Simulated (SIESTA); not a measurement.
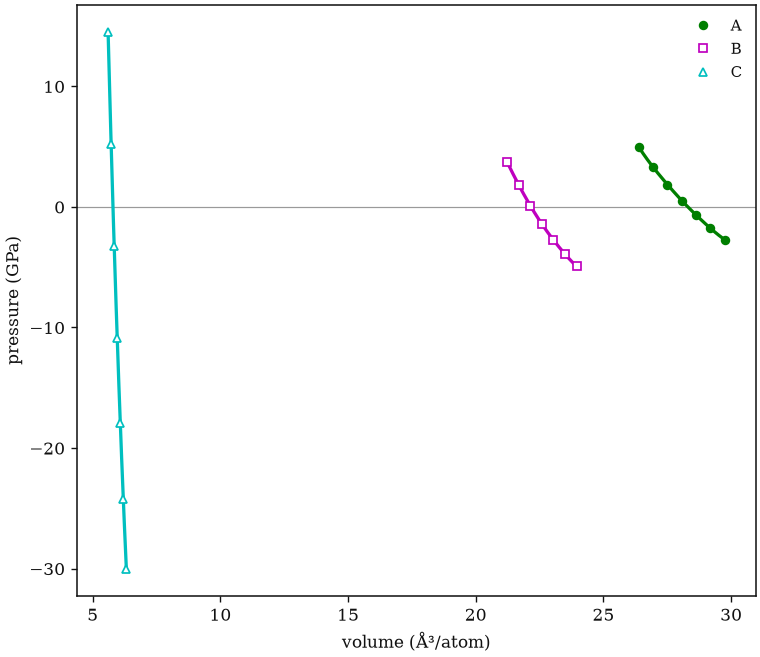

The figure shows the pressure against volume, with one curve for each compound, for BN, GaAs and HgSe (all in space group F-43m (No. 216)). The labels are replaced by letters.

Calculation (SIESTA 5.4.2): DFT in numerical atomic orbitals with pseudopotentials, no spin polarisation; energies at scaled volumes of the given cell, shape and fractions fixed, counted from the fit's minimum, third-order Birch-Murnaghan fit. Level: LDA.

occupations Fermi–Dirac; smearing width 0.05 eV; potentials PseudoDojo 0.4 standard, converted to PSML, two zetas on semicore shells.

Question: Which letter stands for which compound?

Answer: A: HgSe; B: GaAs; C: BN.

Keep in mind: mulliken charges of long orbitals; short basis over semicore shells (HgSe); spin-orbit coupling left out, heavy elements (HgSe); valence orbitals made in semicore potential (HgSe).

Run times: 3 timed runs behind this (LDA equation of state; inputs of 2 atoms) took 2.2 to 13 min of wall time each, on one thread of various Arm Neoverse and Intel Xeon processors. The hosts were shared with other jobs, which can slow a run.
